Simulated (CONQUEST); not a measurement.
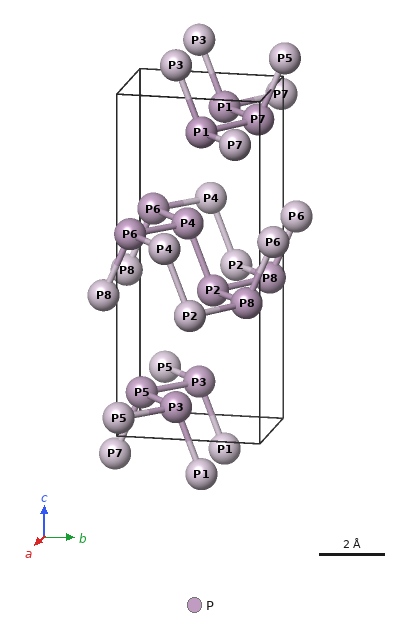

The structure (ball-and-stick view of the cell of the calculation, seen slightly off an axis; neighbours outside the cell are drawn fainter; atoms are numbered from 1 in the order of the input). Near neighbours in the crystal (not all of them lie inside the picture): P has 3 P at 2.13 to 2.24 Å.

**Run report: P, single-point calculation (part 1 of 2)**

The run: single-point calculation of P (P1, 8 atoms in the cell). Method and program: Kohn-Sham DFT of a periodic cell, PBE, PseudoDojo NC PBE, no spin polarisation (CONQUEST 1.3).

The structure derives from a Materials Project entry. It belongs to a series of runs on one base structure; here: atoms moved at random by about 0.05 A.

The input:
```
IO.Title P
IO.Coordinates coords.dat
IO.FractionalAtomicCoords T
IO.Iprint 2
IO.Iprint_init 1
General.NumberOfSpecies 1
General.PseudopotentialType hamann
AtomMove.TypeOfRun static
AtomMove.FullStress T
Grid.GridCutoff 120
DM.SolutionMethod ordern
DM.L_range 10
DM.LVariations 60
minE.LTolerance 1e-6
minE.SCTolerance 1e-5
SC.MaxIters 100
IO.AtomChargeOutput T
%block ChemicalSpeciesLabel
1 30.970 P
%endblock
```

Launch command:
```bash
Conquest
```

Output:
```
Simulation cell dimensions:     6.2276 a0 x     8.5862 a0 x    20.6548 a0

      Atomic coordinates (a0)
         Atom         X         Y         Z  Species
            1    0.0616    5.0937   18.6456        1
            2    3.1754    5.0937    8.3181        1
            3    0.0018    3.5556    1.9403        1
            4    3.1156    3.5556   12.2677        1
            5    3.1092    0.8028    1.9115        1
            6    6.2230    0.8028   12.2390        1
            7    3.0622    7.7787   18.7743        1
            8    6.1760    7.7787    8.4469        1
        This calculation includes non-local pseudopotentials,
         with a maximum core radius of      6.72548408

WARNING: S range greater than L !     14.012024526450     10.000000000000

    Job title: P
    Job to be run: static calculation

    Ground state search:
      Support functions represented with PAO basis
      1:1 PAO to SF mapping
      Non-spin-polarised electrons
      Solving for the K matrix using order N with LNV

    Integration grid size:     32 x   48 x  108

    Integration grid spacing:  0.195 a0 x 0.179 a0 x 0.191 a0

    Number of species:  1
    --------------------------------------------------------
    |   #  mass (au)  Charge (e)  SF Rad (a0)  NSF  Label  |
    --------------------------------------------------------
    |   1     30.970       5.000        7.006    4  P      |
    --------------------------------------------------------
          SCF tolerance:                 0.00001000
          SCF iterations:               100
          O(N) tolerance:                0.00000100
          O(N) iterations:               60

          Density Matrix range  = 10.0000 a0

    The functional used will be GGA PBE96

           radial cut-off to be used is taken to be max PAO cut-off radius for this species:    6.725484

           greatest ang. mom. for making density from PAOs:  1
    Minimum blocs/proc is     2592. Maximum blocs/proc is     2592
    set_atom_dens: In set_atomic_density, electrons :      40.000000000000
    InvS: starting loop
    InvS: Iter:   1   omega:      0.93997 deltaomega:      0.93997 R:      0.17139
    InvS: Iter:   2   omega:      0.88882 deltaomega:     -0.05115 R:      0.16666
    InvS: Iter:   3   omega:      0.80666 deltaomega:     -0.08216 R:      0.15877
    InvS: Iter:   4   omega:      0.69399 deltaomega:     -0.11267 R:      0.14727
    InvS: Iter:   5   omega:      0.56577 deltaomega:     -0.12822 R:      0.13297
    InvS: Iter:   6   omega:      0.43894 deltaomega:     -0.12683 R:      0.11712
    InvS: Iter:   7   omega:      0.32281 deltaomega:     -0.11613 R:      0.10044
    InvS: Iter:   8   omega:      0.21907 deltaomega:     -0.10374 R:      0.08274
    InvS: Iter:   9   omega:      0.12305 deltaomega:     -0.09602 R:      0.06201
    InvS: Iter:  10   omega:      0.04518 deltaomega:     -0.07788 R:      0.03757
    InvS: Iter:  11   omega:      0.00820 deltaomega:     -0.03698 R:      0.01601
    InvS: Iter:  12   omega:      0.00159 deltaomega:     -0.00660 R:      0.00706
    InvS: Iter:  13   omega:      0.00165 deltaomega:      0.00006 R:      0.00718
    InvS: truncation error reached after  13 iterations

    Screened ion int: energy:     -39.963699975370 Ha

    new_SC_potl: Starting.  Tolerance:  0.10000E-04

    PulayMixSC: Starting Pulay mixing, A_up =  0.500 A_dn =  0.500
    PulayMixSC: Spin non-polarised calculation.

    FindDM: tol:    0.0000010000  number of L iterations:    60
    InitMcW: electrons:       40.00 orbitals:       64.00
    InitMcW: SX is           31.743699
    InitMcW: SX/no is         0.991991
    InitMcW: mubar, lambda for spin = 1 are:        -0.221063        5.148539
    McWMin: iteration   1 energy for spin 1       -5.460261 Ha mid-point:         0.617718
    McWMin: iteration   2 energy for spin 1       -5.607320 Ha mid-point:         0.616412
    McWMin: iteration   3 energy for spin 1       -5.806218 Ha mid-point:         0.613992
    McWMin: iteration   4 energy for spin 1       -6.068894 Ha mid-point:         0.609510
    McWMin: iteration   5 energy for spin 1       -6.400731 Ha mid-point:         0.601547
    McWMin: iteration   6 energy for spin 1       -6.787338 Ha mid-point:         0.588733
    McWMin: iteration   7 energy for spin 1       -7.180391 Ha mid-point:         0.571634
    McWMin: iteration   8 energy for spin 1       -7.511525 Ha mid-point:         0.552570
    McWMin: iteration   9 energy for spin 1       -7.744004 Ha mid-point:         0.522152
    McWMin: iteration  10 energy for spin 1       -7.860509 Ha mid-point:         0.464246
    McWMin: iteration  11 energy for spin 1       -7.924652 Ha mid-point:         0.420131
    McWMin: iteration  12 energy for spin 1       -7.970929 Ha mid-point:         0.396182
    McWMin: iteration  13 energy for spin 1       -8.002958 Ha mid-point:         0.377732
    McWMin: iteration  14 energy for spin 1       -8.022287 Ha mid-point:         0.349813
    McWMin: iteration  15 energy for spin 1       -8.032069 Ha mid-point:         0.306906
    McWMin: iteration  16 energy for spin 1       -8.036035 Ha mid-point:         0.257976
    McWMin: iteration  17 energy for spin 1       -8.036912 Ha mid-point:         0.214781
    McWMin: rounding error found, spin:   1        0.214781       -8.036912        0.184203       -8.036284
    McWMin: after  18 iterations, energy is       -16.072568 Ha

    earlyDM: starting
    earlyDM: iteration:   1 Energy:       -16.111184 Ha Residual:     0.269057E-01
    earlyDM: dE        -0.002109 Ha linearity:         0.009725
    earlyDM: iteration:   2 Energy:       -16.113302 Ha Residual:     0.238613E-01
    earlyDM: transition to lateDM after   2 iterations
    lateDM:  iteration:   1 Energy:       -16.113302 Ha Residual:     0.222175E-01
    lateDM: R2 is     0.142559E+00
    lateDM: Residual before electron gradient correction:     0.164065E-01
    lateDM: New residual:     0.155988E-01
    lateDM:  iteration:   2 Energy:       -16.124000 Ha Residual:     0.155988E-01
    lateDM: R2 is     0.109974E+00
    lateDM: Residual before electron gradient correction:     0.937939E-02
    lateDM: New residual:     0.809292E-02
    lateDM:  iteration:   3 Energy:       -16.147286 Ha Residual:     0.809292E-02
    lateDM: R2 is     0.811914E-01
    lateDM: Residual before electron gradient correction:     0.713260E-02
    lateDM: New residual:     0.511999E-02
    lateDM:  iteration:   4 Energy:       -16.163552 Ha Residual:     0.511999E-02
    lateDM: R2 is     0.651390E-01
    lateDM: Residual before electron gradient correction:     0.594882E-02
    lateDM: New residual:     0.325165E-02
    lateDM:  iteration:   5 Energy:       -16.176603 Ha Residual:     0.325165E-02
    lateDM: R2 is     0.518833E-01
    lateDM: Residual before electron gradient correction:     0.528148E-02
    lateDM: New residual:     0.231670E-02
    lateDM:  iteration:   6 Energy:       -16.183788 Ha Residual:     0.231670E-02
    lateDM: R2 is     0.438181E-01
    lateDM: Residual before electron gradient correction:     0.472688E-02
    lateDM: New residual:     0.151718E-02
    lateDM:  iteration:   7 Energy:       -16.189997 Ha Residual:     0.151718E-02
    lateDM: R2 is     0.344663E-01
    lateDM: Residual before electron gradient correction:     0.433825E-02
    lateDM: New residual:     0.949162E-03
    lateDM:  iteration:   8 Energy:       -16.194542 Ha Residual:     0.949162E-03
    lateDM: R2 is     0.283171E-01
    lateDM: Residual before electron gradient correction:     0.414366E-02
    lateDM: New residual:     0.680691E-03
    lateDM:  iteration:   9 Energy:       -16.196631 Ha Residual:     0.680691E-03
    lateDM: R2 is     0.237895E-01
    lateDM: Residual before electron gradient correction:     0.397054E-02
    lateDM: New residual:     0.457010E-03
    lateDM:  iteration:  10 Energy:       -16.198503 Ha Residual:     0.457010E-03
    lateDM: R2 is     0.191839E-01
    lateDM: Residual before electron gradient correction:     0.381156E-02
    lateDM: New residual:     0.308134E-03
    lateDM:  iteration:  11 Energy:       -16.199863 Ha Residual:     0.308134E-03
    lateDM: R2 is     0.158876E-01
    lateDM: Residual before electron gradient correction:     0.378918E-02
    lateDM: New residual:     0.203208E-03
    lateDM:  iteration:  12 Energy:       -16.201013 Ha Residual:     0.203208E-03
    lateDM: R2 is     0.129196E-01
    lateDM: Residual before electron gradient correction:     0.371058E-02
    lateDM: New residual:     0.150569E-03
    lateDM:  iteration:  13 Energy:       -16.201614 Ha Residual:     0.150569E-03
    lateDM: R2 is     0.114195E-01
    lateDM: Residual before electron gradient correction:     0.358741E-02
    lateDM: New residual:     0.967975E-04
    lateDM:  iteration:  14 Energy:       -16.202161 Ha Residual:     0.967975E-04
    lateDM: R2 is     0.860516E-02
    lateDM: Residual before electron gradient correction:     0.348689E-02
    lateDM: New residual:     0.580395E-04
    lateDM:  iteration:  15 Energy:       -16.202502 Ha Residual:     0.580395E-04
    lateDM: R2 is     0.693556E-02
    lateDM: Residual before electron gradient correction:     0.347846E-02
    lateDM: New residual:     0.428575E-04
    lateDM:  iteration:  16 Energy:       -16.202635 Ha Residual:     0.428575E-04
    lateDM: R2 is     0.600761E-02
    lateDM: Residual before electron gradient correction:     0.348624E-02
    lateDM: New residual:     0.288900E-04
    lateDM:  iteration:  17 Energy:       -16.202761 Ha Residual:     0.288900E-04
    lateDM: R2 is     0.482314E-02
    lateDM: Residual before electron gradient correction:     0.345200E-02
    lateDM: New residual:     0.196809E-04
    lateDM:  iteration:  18 Energy:       -16.202847 Ha Residual:     0.196809E-04
    lateDM: R2 is     0.397298E-02
    lateDM: Residual before electron gradient correction:     0.341546E-02
    lateDM: New residual:     0.129886E-04
    lateDM:  iteration:  19 Energy:       -16.202910 Ha Residual:     0.129886E-04
    lateDM: R2 is     0.331688E-02
    lateDM: Residual before electron gradient correction:     0.340120E-02
    lateDM: New residual:     0.101641E-04
    lateDM:  iteration:  20 Energy:       -16.202942 Ha Residual:     0.101641E-04
    lateDM: R2 is     0.305002E-02
    lateDM: Residual before electron gradient correction:     0.339122E-02
    lateDM: New residual:     0.783270E-05
    lateDM:  iteration:  21 Energy:       -16.202970 Ha Residual:     0.783270E-05
    lateDM: R2 is     0.258256E-02
    lateDM: Residual before electron gradient correction:     0.338060E-02
    lateDM: New residual:     0.550883E-05
    lateDM:  iteration:  22 Energy:       -16.203003 Ha Residual:     0.550883E-05
    lateDM: R2 is     0.211916E-02
    lateDM: Residual before electron gradient correction:     0.336743E-02
    lateDM: New residual:     0.368649E-05
    lateDM:  iteration:  23 Energy:       -16.203027 Ha Residual:     0.368649E-05
    lateDM: R2 is     0.174209E-02
    lateDM: Residual before electron gradient correction:     0.335524E-02
    lateDM: New residual:     0.265192E-05
    lateDM:  iteration:  24 Energy:       -16.203040 Ha Residual:     0.265192E-05
    lateDM: R2 is     0.150173E-02
    lateDM: Residual before electron gradient correction:     0.334339E-02
    lateDM: New residual:     0.187997E-05
    lateDM:  iteration:  25 Energy:       -16.203049 Ha Residual:     0.187997E-05
    lateDM: R2 is     0.125174E-02
    lateDM: Residual before electron gradient correction:     0.333446E-02
    lateDM: New residual:     0.134495E-05
    lateDM:  iteration:  26 Energy:       -16.203056 Ha Residual:     0.134495E-05
    lateDM: R2 is     0.106102E-02
    lateDM: Residual before electron gradient correction:     0.332564E-02
    lateDM: New residual:     0.954133E-06

    lateDM: reached residual of     0.954133E-06 after  26 iterations

          Harris-Foulkes Energy            :       -54.782188449810647 Ha
          (TS=0 as O(N) or entropic contribution is negligible)
          DFT Total Energy                 :       -54.588470040481297 Ha
          Total number of electrons        :        40.000000000000391
    PulayMixSC: Pulay iteration     1 residual:              0.43903E-02

    FindDM: tol:    0.0000010000  number of L iterations:    60
```
